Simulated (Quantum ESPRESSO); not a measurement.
Relaxation of cell and atoms, with input and output: FeSi₂ (part 2 of 2)

The same run, continued: FeSi₂ (3 atoms in the cell); Kohn-Sham DFT of a periodic cell, PBEsol, GBRV 1.5 PBEsol, spin-polarised (Quantum ESPRESSO 7.5); cutoff 870.76 eV, 7×7×4 k-mesh, fermi-dirac of 0.05 eV, collinear spins. The structure derives from an entry of the Crystallography Open Database.

What the program printed, continued:
```
   -71.7692 -38.1295 -38.0509 -37.9241   3.1026   5.6351  10.0371  10.6905
    11.6487  12.6277  13.1808  13.9352  15.8228  17.6444  18.9213  20.8431
    21.7345  22.4427  26.8762  27.1068  28.0027  29.7660

          k = 0.1456 0.2911-0.2663 (  2050 PWs)   bands (ev):

   -71.7692 -38.1295 -38.0509 -37.9242   4.0493   4.1300  10.7739  11.0633
    11.7365  12.2691  13.1636  14.1130  16.4275  17.5963  18.0762  19.6924
    20.8614  24.7958  25.9202  27.7702  29.0354  29.1879

          k = 0.1456 0.4367 0.0000 (  2050 PWs)   bands (ev):

   -71.7635 -38.1866 -38.0454 -37.9176   4.6182   7.8911   7.9960  10.0033
    11.0665  12.2424  13.0266  14.2822  15.1223  17.0442  17.8793  19.9182
    23.2335  23.9761  26.2322  26.4565  26.8254  28.0116

          k = 0.1456 0.4367 0.1332 (  2040 PWs)   bands (ev):

   -71.7635 -38.1866 -38.0454 -37.9176   4.9039   7.0307   8.1920  10.1995
    11.0189  12.5046  12.9079  13.9210  15.6031  17.1171  19.1383  20.0798
    22.0156  23.4165  24.7437  26.5922  27.1351  27.9228

          k = 0.1456 0.4367-0.2663 (  2046 PWs)   bands (ev):

   -71.7635 -38.1866 -38.0454 -37.9176   5.5773   5.9435   8.9005   9.1711
    11.8964  12.3522  12.8701  13.7007  15.7371  18.2390  19.2033  20.5723
    21.7547  22.6026  23.8350  25.2825  26.0886  30.0016

          k = 0.2911 0.2911 0.0000 (  2033 PWs)   bands (ev):

   -71.7622 -38.1232 -38.1196 -37.9162   3.9312   7.8658   9.2338  11.0802
    11.3057  11.8007  13.2791  14.5664  14.9220  17.0023  19.4038  19.4349
    20.9626  21.7857  23.1620  24.8419  27.1616  27.7459

          k = 0.2911 0.2911 0.1332 (  2042 PWs)   bands (ev):

   -71.7622 -38.1232 -38.1196 -37.9163   4.2493   6.6086  10.3060  10.9071
    11.4654  11.9851  13.2751  14.4694  15.2845  17.2785  17.9048  19.1023
    21.7917  23.0355  23.1403  23.7399  26.2179  30.1871

          k = 0.2911 0.2911-0.2663 (  2036 PWs)   bands (ev):

   -71.7622 -38.1231 -38.1196 -37.9163   5.1355   5.2219  10.8042  10.9684
    11.5543  12.0978  13.2145  14.4517  16.3124  16.3273  18.7587  18.8843
    19.0309  23.8983  25.0527  25.3747  25.9975  26.6054

          k = 0.2911 0.4367 0.0000 (  2033 PWs)   bands (ev):

   -71.7567 -38.1775 -38.1148 -37.9099   5.5862   8.8326   8.8570  10.1551
    10.6505  12.8572  12.9963  14.9843  15.3190  17.1438  17.4006  18.3879
    20.2241  20.3961  22.9240  23.8106  27.1766  28.5606

          k = 0.2911 0.4367 0.1332 (  2040 PWs)   bands (ev):

   -71.7567 -38.1775 -38.1148 -37.9099   5.8621   7.8334   9.1427  10.3435
    11.0393  12.6171  13.0824  14.3229  15.5338  17.2744  17.5790  19.5843
    20.0350  20.9834  22.5864  23.5320  25.0261  27.7367

          k = 0.2911 0.4367-0.2663 (  2040 PWs)   bands (ev):

   -71.7567 -38.1775 -38.1148 -37.9099   6.6256   6.6863   9.5699   9.8782
    11.9465  12.0598  13.2831  13.7055  15.6442  16.9482  19.4749  19.5820
    20.1042  20.9793  22.5143  23.2876  23.9391  27.1462

          k = 0.4367 0.4367 0.0000 (  2025 PWs)   bands (ev):

   -71.7512 -38.1706 -38.1699 -37.9038   6.7161   9.7049   9.7814  10.3119
    10.5598  12.0216  13.1585  15.0976  16.1972  17.2324  17.2655  18.1901
    18.4653  18.8283  20.5571  20.8003  27.0002  27.8779

          k = 0.4367 0.4367 0.1332 (  2021 PWs)   bands (ev):

   -71.7512 -38.1706 -38.1699 -37.9038   6.9206   8.8634   9.8409  10.5796
    11.2420  11.7147  13.2472  15.1358  15.3109  16.5825  17.3599  17.9041
    18.9673  20.2630  21.3310  21.4695  25.2161  28.0996

          k = 0.4367 0.4367-0.2663 (  2034 PWs)   bands (ev):

   -71.7512 -38.1706 -38.1699 -37.9038   7.2392   8.3022   9.6369  11.0530
    11.4508  11.7066  13.4088  14.4153  15.3885  15.4668  17.6707  18.6174
    19.7185  19.9248  21.7880  23.8668  24.8850  25.6894

 ------ SPIN DOWN ----------

          k = 0.0000 0.0000 0.0000 (  2025 PWs)   bands (ev):

   -71.7161 -37.9579 -37.9579 -37.8891   0.6670   5.6766   6.7231  11.2835
    13.2857  13.5146  13.5146  14.4918  19.9144  19.9144  21.8020  22.2836
    23.2527  23.2566  25.2748  25.2748  26.6812  26.6812

          k = 0.0000 0.0000 0.1332 (  2044 PWs)   bands (ev):

   -71.7161 -37.9579 -37.9579 -37.8891   1.0299   3.8359   8.8856  11.2940
    13.1007  13.4907  13.4907  14.4920  19.3475  20.3266  20.3266  21.7159
    23.5185  23.5185  23.9053  24.7954  28.9350  28.9350

          k = 0.0000 0.0000-0.2663 (  2024 PWs)   bands (ev):

   -71.7161 -37.9579 -37.9579 -37.8891   2.0017   2.2168  10.6654  11.3046
    12.5581  13.4674  13.4674  14.4923  17.8060  21.1487  21.1487  21.3781
    22.0913  22.0913  24.3226  25.3064  29.7435  32.0272

          k = 0.0000 0.1456 0.0000 (  2047 PWs)   bands (ev):

   -71.7130 -37.9902 -37.9550 -37.8854   1.1001   5.9675   7.1386  11.2365
    13.1294  13.2360  13.5932  14.1251  17.0530  20.4891  21.1316  22.3281
    22.7911  23.6714  25.3996  25.7415  26.7853  27.2339

          k = 0.0000 0.1456 0.1332 (  2045 PWs)   bands (ev):

   -71.7130 -37.9902 -37.9550 -37.8854   1.4586   4.2127   9.1850  11.2674
    12.7340  13.4474  13.5724  14.1277  17.4292  19.6168  20.0134  20.8946
    23.6229  23.8317  24.6805  27.2462  27.3420  29.2747

          k = 0.0000 0.1456-0.2663 (  2042 PWs)   bands (ev):

   -71.7130 -37.9902 -37.9550 -37.8854   2.4477   2.5915  10.9435  11.3038
    12.0575  13.5521  13.6253  14.1300  17.8091  18.4566  18.6813  21.8296
    22.3227  23.4968  25.5525  28.1657  28.8753  30.1017

          k = 0.0000 0.2911 0.0000 (  2051 PWs)   bands (ev):

   -71.7060 -38.0626 -37.9486 -37.8771   2.3623   6.7626   8.3161  10.1208
    12.2223  12.7662  13.4488  13.7761  15.2530  18.5449  19.8923  21.8960
    23.0688  23.6729  25.7372  28.1757  28.5661  28.8141

          k = 0.0000 0.2911 0.1332 (  2041 PWs)   bands (ev):

   -71.7060 -38.0626 -37.9486 -37.8771   2.7035   5.2838   9.8711  10.3965
    11.8431  12.7448  13.4522  13.7626  15.7369  17.5060  20.0156  22.1022
    22.2307  24.4980  24.6718  27.8926  29.8538  30.0917

          k = 0.0000 0.2911-0.2663 (  2046 PWs)   bands (ev):

   -71.7060 -38.0626 -37.9486 -37.8771   3.6763   3.7364  10.5930  10.9572
    11.7011  12.6280  13.4557  13.7491  16.2486  17.5438  17.8118  22.9588
    23.5009  23.8144  24.8667  26.0918  28.5850  31.2526

          k = 0.0000 0.4367 0.0000 (  2046 PWs)   bands (ev):

   -71.7003 -38.1202 -37.9434 -37.8705   4.2663   7.5173   7.6898   9.9513
    11.2768  12.0234  12.9972  13.9295  15.1982  16.9996  17.7389  23.0358
    23.6640  25.4499  26.1061  27.4105  29.1519  30.0331

          k = 0.0000 0.4367 0.1332 (  2052 PWs)   bands (ev):

   -71.7003 -38.1202 -37.9434 -37.8705   4.5528   6.7166   7.8609  10.0337
    11.0843  12.3496  13.0003  13.9219  15.6134  16.9679  18.7331  21.5884
    23.6831  25.4466  25.8181  26.9953  27.9856  29.3466

          k = 0.0000 0.4367-0.2663 (  2034 PWs)   bands (ev):

   -71.7003 -38.1202 -37.9434 -37.8705   5.1974   5.6609   8.5561   8.9730
    11.7851  12.3712  13.0034  13.9144  15.8154  17.6395  18.9845  21.3901
    23.4655  23.6925  25.6502  26.9588  28.2287  28.9660

          k = 0.1456 0.1456 0.0000 (  2035 PWs)   bands (ev):

   -71.7099 -37.9883 -37.9860 -37.8817   1.5264   6.2596   7.5331  11.3027
    12.7830  13.1371  13.6994  13.7480  16.9081  18.1692  20.9244  22.7270
    22.9880  24.0221  24.0903  24.9149  27.1925  29.6639

          k = 0.1456 0.1456 0.1332 (  2045 PWs)   bands (ev):

   -71.7099 -37.9883 -37.9860 -37.8818   1.8802   4.5840   9.4648  11.3423
    12.6834  12.8115  13.6873  14.0533  17.3100  18.3901  19.8782  20.2032
    21.2330  25.5686  26.1788  27.1723  27.5060  29.5413

          k = 0.1456 0.1456-0.2663 (  2046 PWs)   bands (ev):

   -71.7099 -37.9883 -37.9860 -37.8818   2.8817   2.9662  11.1706  11.3865
    12.0714  12.5832  13.7085  14.5173  17.9054  18.1711  18.6267  19.5089
    19.9540  26.9532  27.6100  28.1415  29.5781  29.5959

          k = 0.1456 0.2911 0.0000 (  2036 PWs)   bands (ev):

   -71.7029 -38.0590 -37.9801 -37.8736   2.7667   7.0590   8.6162  10.4263
    11.9480  12.7383  13.2106  14.0011  15.2961  18.7654  18.7977  20.3604
    22.6476  24.2472  24.9722  25.4704  27.8753  30.0600

          k = 0.1456 0.2911 0.1332 (  2041 PWs)   bands (ev):

   -71.7029 -38.0590 -37.9801 -37.8736   3.1028   5.6353  10.0490  10.7180
    11.6667  12.6630  13.2188  13.9649  15.8682  17.6689  18.9347  20.8492
    21.7403  22.4540  26.8811  27.1083  28.0032  29.7681

          k = 0.1456 0.2911-0.2663 (  2050 PWs)   bands (ev):

   -71.7029 -38.0590 -37.9801 -37.8736   4.0514   4.1282  10.8022  11.0793
    11.7770  12.2838  13.2002  14.1342  16.4723  17.6167  18.0984  19.6998
    20.8693  24.8006  25.9278  27.7722  29.0388  29.1884

          k = 0.1456 0.4367 0.0000 (  2050 PWs)   bands (ev):

   -71.6973 -38.1162 -37.9745 -37.8670   4.6183   7.8970   8.0010  10.0104
    11.0735  12.2905  13.0530  14.3141  15.1862  17.0705  17.9143  19.9260
    23.2298  23.9791  26.2357  26.4592  26.8310  28.0138

          k = 0.1456 0.4367 0.1332 (  2040 PWs)   bands (ev):

   -71.6973 -38.1162 -37.9745 -37.8670   4.9042   7.0327   8.1981  10.2095
    11.0303  12.5541  12.9343  13.9565  15.6721  17.1411  19.1531  20.0899
    22.0169  23.4213  24.7495  26.5990  27.1387  27.9262

          k = 0.1456 0.4367-0.2663 (  2046 PWs)   bands (ev):

   -71.6973 -38.1162 -37.9745 -37.8671   5.5801   5.9418   8.9101   9.1754
    11.9139  12.3924  12.9100  13.7349  15.8116  18.2457  19.2195  20.5747
    21.7627  22.6097  23.8502  25.2872  26.0927  30.0024

          k = 0.2911 0.2911 0.0000 (  2033 PWs)   bands (ev):

   -71.6960 -38.0526 -38.0490 -37.8657   3.9313   7.8680   9.2419  11.1047
    11.3261  11.8109  13.3231  14.5946  14.9775  17.0317  19.4046  19.4531
    20.9831  21.7957  23.1676  24.8420  27.1641  27.7488

          k = 0.2911 0.2911 0.1332 (  2042 PWs)   bands (ev):

   -71.6960 -38.0526 -38.0490 -37.8657   4.2496   6.6096  10.3194  10.9252
    11.4956  11.9990  13.3202  14.4848  15.3339  17.3042  17.9313  19.1143
    21.7956  23.0496  23.1457  23.7453  26.2222  30.1932

          k = 0.2911 0.2911-0.2663 (  2036 PWs)   bands (ev):

   -71.6960 -38.0526 -38.0490 -37.8657   5.1378   5.2203  10.8202  10.9857
    11.5896  12.1180  13.2597  14.4559  16.3502  16.3642  18.7837  18.8975
    19.0388  23.9039  25.0517  25.3817  26.0071  26.6147

          k = 0.2911 0.4367 0.0000 (  2033 PWs)   bands (ev):

   -71.6904 -38.1071 -38.0442 -37.8593   5.5865   8.8400   8.8635  10.1645
    10.6646  12.8694  13.0417  15.0528  15.3426  17.1603  17.4230  18.4130
    20.2275  20.4068  22.9374  23.8145  27.1795  28.5596

          k = 0.2911 0.4367 0.1332 (  2040 PWs)   bands (ev):

   -71.6904 -38.1071 -38.0442 -37.8594   5.8626   7.8375   9.1495  10.3550
    11.0544  12.6323  13.1294  14.3549  15.5988  17.2968  17.5915  19.5950
    20.0469  20.9967  22.5882  23.5400  25.0339  27.7438

          k = 0.2911 0.4367-0.2663 (  2040 PWs)   bands (ev):

   -71.6904 -38.1071 -38.0442 -37.8594   6.6256   6.6896   9.5782   9.8873
    11.9650  12.0776  13.3342  13.7291  15.7217  16.9599  19.4941  19.5877
    20.1084  20.9872  22.5239  23.2956  23.9509  27.1523

          k = 0.4367 0.4367 0.0000 (  2025 PWs)   bands (ev):

   -71.6849 -38.1001 -38.0994 -37.8532   6.7185   9.7121   9.7936  10.3281
    10.5628  12.0275  13.1926  15.1853  16.2056  17.2490  17.2692  18.2157
    18.4797  18.8500  20.5780  20.8075  27.0124  27.8777

          k = 0.4367 0.4367 0.1332 (  2021 PWs)   bands (ev):

   -71.6849 -38.1001 -38.0994 -37.8532   6.9234   8.8710   9.8528  10.5881
    11.2481  11.7207  13.2857  15.2187  15.3283  16.6112  17.3610  17.9163
    18.9921  20.2778  21.3433  21.4776  25.2194  28.1081

          k = 0.4367 0.4367-0.2663 (  2034 PWs)   bands (ev):

   -71.6849 -38.1001 -38.0994 -37.8532   7.2431   8.3076   9.6489  11.0582
    11.4594  11.7111  13.4525  14.4311  15.4786  15.4915  17.6760  18.6425
    19.7174  19.9433  21.7934  23.8729  24.8949  25.6948

     the Fermi energy is    15.1203 ev

!    total energy              =    -269.42352873 Ry
     estimated scf accuracy    <          3.5E-13 Ry
     smearing contrib. (-TS)   =      -0.00085032 Ry
     internal energy E=F+TS    =    -269.42267842 Ry

     The total energy is F=E-TS. E is the sum of the following terms:
     one-electron contribution =    -206.21382917 Ry
     hartree contribution      =     116.61946900 Ry
     xc contribution           =     -37.95344063 Ry
     ewald contribution        =    -141.87487762 Ry

     total magnetization       =     0.05 Bohr mag/cell
     absolute magnetization    =     0.06 Bohr mag/cell

     convergence has been achieved in  27 iterations

     Forces acting on atoms (cartesian axes, Ry/au):

     atom    1 type  1   force =     0.00000000    0.00000000    0.00000000
     atom    2 type  2   force =     0.00000000    0.00000000    0.00002653
     atom    3 type  2   force =     0.00000000    0.00000000   -0.00002653

     Total force =     0.000038     Total SCF correction =     0.000000

     Computing stress (Cartesian axis) and pressure

          total   stress  (Ry/bohr**3)                   (kbar)     P=      100.06
   0.00068013   0.00000000   0.00000000          100.05        0.00        0.00
   0.00000000   0.00068013   0.00000000            0.00      100.05        0.00
   0.00000000   0.00000000   0.00068034            0.00        0.00      100.08

=------------------------------------------------------------------------------=
   JOB DONE.
=------------------------------------------------------------------------------=
```

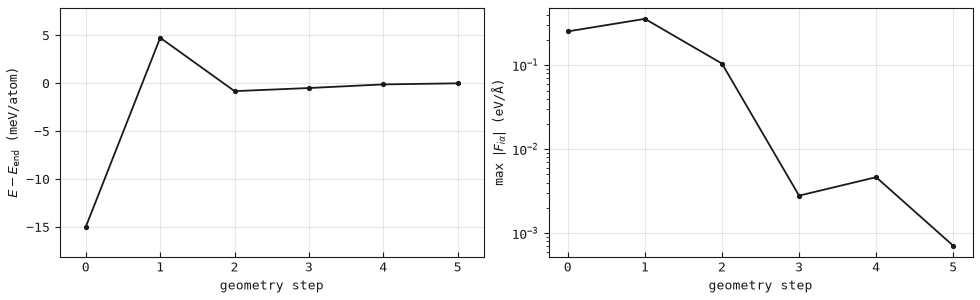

Fig. 1: Progress of the relaxation, step by step (steps are counted from 0).

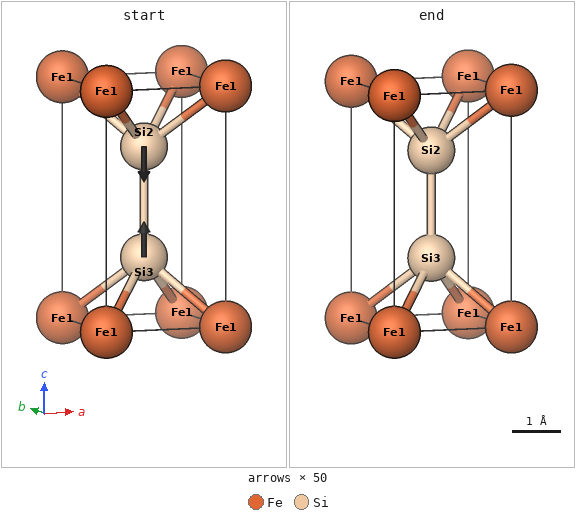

Fig. 2: Before (left) and after (right) the relaxation, at one scale (ball-and-stick view of the cell of the calculation, seen slightly off an axis). The black arrows give the displacements (without the part carried along by the change of the cell), magnified 50 times. The energy rises by 15.0 meV per atom in 5 geometry steps. The largest force component goes from 0.25 to 0.00071 eV/Å. The largest moves relative to the cell, 0.016 Å, are those of Si2 and Si3. Fe stays in place. The volume changes by −5.3 %, with a = b 2.684 → 2.634 Å (−1.9 %), c 5.128 → 5.039 Å (−1.7 %). Among the contacts that change: Si2–Si3 2.359 → 2.287 Å, Fe1–Si2 2.349 → 2.316 Å. The space group stays P4/mmm (No. 123). (Atoms are counted from 1 in the order of the input.)

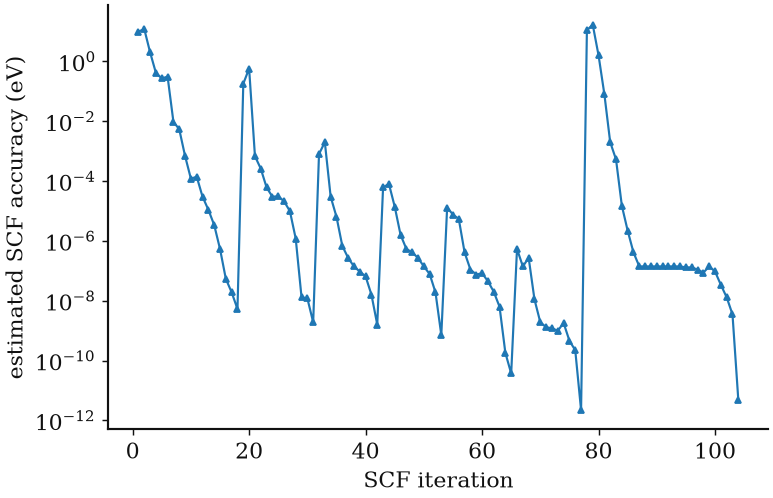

Fig. 3: Convergence of the self-consistent field: estimated SCF accuracy against the iteration. The field takes 104 iterations in all.

The run was set up as follows.

Input:
```
&CONTROL
  calculation = 'vc-relax'
  prefix = 'pwscf'
  outdir = './tmp'
  pseudo_dir = './pseudo'
  tprnfor = .true.
  tstress = .true.
  disk_io = 'low'
  nstep = 40
  forc_conv_thr = 0.0004
  etot_conv_thr = 1d-05
/
&SYSTEM
  ibrav = 0
  nat = 3
  ntyp = 2
  ecutwfc = 64
  ecutrho = 515
  nbnd = 22
  occupations = 'smearing'
  smearing = 'fd'
  degauss = 0.00367493
  nspin = 2
  starting_magnetization(1) = 0.1875
  starting_magnetization(2) = 0
/
&ELECTRONS
  conv_thr = 6d-10
  electron_maxstep = 120
  mixing_beta = 0.3
/
&IONS
  ion_dynamics = 'bfgs'
/
&CELL
  cell_dynamics = 'bfgs'
  press = 100
  press_conv_thr = 0.3
/
ATOMIC_SPECIES
Fe    55.8450 fe_pbesol_v1.5.uspp.F.UPF
Si    28.0850 si_pbesol_v1.uspp.F.UPF
CELL_PARAMETERS angstrom
   2.6840000000    0.0000000000    0.0000000000
   0.0000000000    2.6840000000    0.0000000000
   0.0000000000    0.0000000000    5.1280000000
ATOMIC_POSITIONS crystal
Fe     0.0000000000    0.0000000000    0.0000000000
Si     0.5000000000    0.5000000000    0.7300000000
Si     0.5000000000    0.5000000000    0.2700000000
K_POINTS automatic
7 7 4 0 0 0
```

Command:
```bash
OMP_NUM_THREADS=1 mpirun -n 2 pw.x -nk 2 -in pw.in > pw.out
```

Key numbers:

```tsv
quantity	value
outcome	converged
space group (tolerance 0.01 Å)	P4/mmm (123)
electrons treated	24
free energy	−3665.6939 eV
Fermi energy	15.120 eV
gap on the k-point mesh	none (metallic)
net moment of the cell	0.05 μB
integrated absolute moment	0.06 μB
pressure	10.01 GPa
final volume	34.97 Å³
largest force (length of the vector) at the end	0.001 eV/Å
final cell	a = 2.634 Å, b = 2.634 Å, c = 5.039 Å, α = 90.00°, β = 90.00°, γ = 90.00°
hardware	2 threads of Intel Xeon (Sapphire Rapids), 16 GiB of memory available, shared host
wall time	2.9 min (CPU time 5.9 min)
peak memory	0.36 GiB
```

Remarks:

Points of doubt noted for this run: coarse mesh. The cell is under a pressure of 10.0 GPa at this level, so it is not at its volume of zero pressure.
